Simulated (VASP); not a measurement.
Input of the run:

POSCAR:
```
ZrS2                                    
1.0
    3.6856723335      0.0000000000     -0.0000000000
   -1.8428361617      3.1918858669      0.0000000000
   -0.0000000000      0.0000000000      6.5682128582
  Zr              S             
     1     2
Direct
     0.0000000000000000    0.0000000000000000    0.0000000000000000
     0.6666666699999979    0.3333333300000021    0.7794226070802570
     0.3333333300000021    0.6666666699999979    0.2205773929197429
```

INCAR.step1:
```
SYSTEM = ZrS2
  PREC = Accurate
  ENCUT = 520
  EDIFF = 1E-7
  ISMEAR = 0
  SIGMA = 0.02
  LREAL = .FALSE.
  LASPH = .TRUE.
  NELM = 100
  ALGO = Normal
  ISIF = 2
  LWAVE = .FALSE.
  LCHARG = .TRUE.
  LMAXMIX = 4
  GGA = PE
```

KPOINTS.step1:
```
Automatic mesh
0
G
  8 8 4
  0 0 0
```

INCAR.step2:
```
SYSTEM = ZrS2
  PREC = Accurate
  ENCUT = 520
  EDIFF = 1E-7
  ISMEAR = 0
  SIGMA = 0.05
  LREAL = .FALSE.
  LASPH = .TRUE.
  NELM = 100
  ALGO = Normal
  ISIF = 2
  LWAVE = .FALSE.
  LCHARG = .FALSE.
  LMAXMIX = 4
  GGA = PE
  ICHARG = 11
```

KPOINTS.step2:
```
path GMKGALHA,LM,KH
20
line-mode
reciprocal
 0.0000000000  0.0000000000  0.0000000000  G
 0.5000000000  0.0000000000  0.0000000000  M

 0.5000000000  0.0000000000  0.0000000000  M
 0.3333333333  0.3333333333  0.0000000000  K

 0.3333333333  0.3333333333  0.0000000000  K
 0.0000000000  0.0000000000  0.0000000000  G

 0.0000000000  0.0000000000  0.0000000000  G
 0.0000000000  0.0000000000  0.5000000000  A

 0.0000000000  0.0000000000  0.5000000000  A
 0.5000000000  0.0000000000  0.5000000000  L

 0.5000000000  0.0000000000  0.5000000000  L
 0.3333333333  0.3333333333  0.5000000000  H

 0.3333333333  0.3333333333  0.5000000000  H
 0.0000000000  0.0000000000  0.5000000000  A

 0.5000000000  0.0000000000  0.5000000000  L
 0.5000000000  0.0000000000  0.0000000000  M

 0.3333333333  0.3333333333  0.0000000000  K
 0.3333333333  0.3333333333  0.5000000000  H
```

System: CdI2-type ZrS₂, space group P-3m1 (No. 164), 3 atoms in the cell.

Computed with VASP 6.6.1: PBE, VASP PAW PBE potentials, release 64 (Zr_sv, S), no spin polarisation, no spin-orbit coupling, 8×8×4 k mesh, 520 eV cutoff, Gaussian smearing of 0.02 eV.

What does the calculation give for the electronic structure?

There is a gap; over the k points computed it is 1.12 eV (indirect; the smallest direct gap on the k mesh is 1.69 eV). Within the window shown, the tallest peak of the filled states lies 2.3 eV under the valence-band top, at about 4.8 states per eV and cell.

LDA, GGA and most meta-GGA functionals understate gaps. The cell was derived from a database entry in an earlier step, so it needn't be the measured one.

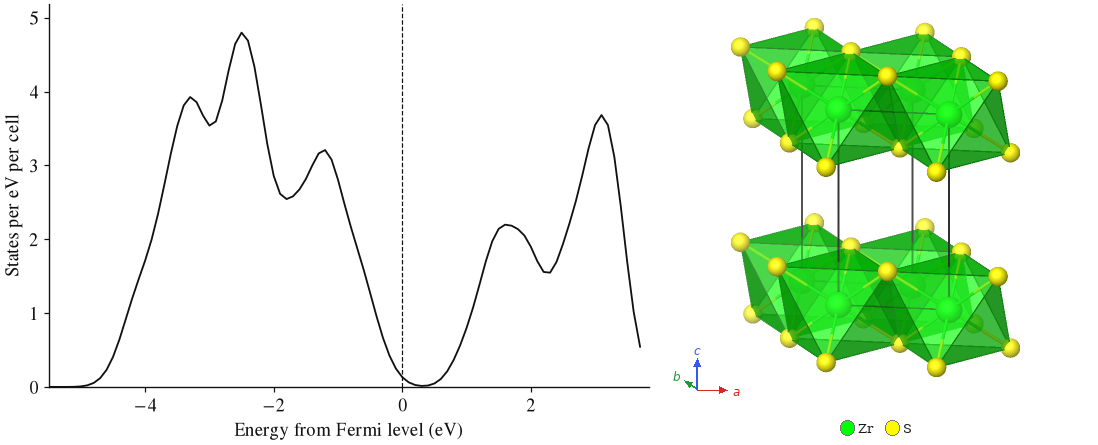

Density of states, beside the structure. Energies are counted from the Fermi level. The DOS curve is built from the levels of the k mesh with Gaussians 0.55 eV wide, which also blur the band edges; ripples of that width can come from the mesh.

Run time: the PBE band structure behind this (3 atoms in its input) took 63 s (wall time) on one MPI rank of Intel Xeon 6975P-C (Granite Rapids). Command: `mpirun -np 1 vasp_std > vasp.out`. The host was shared, so the time is rough.
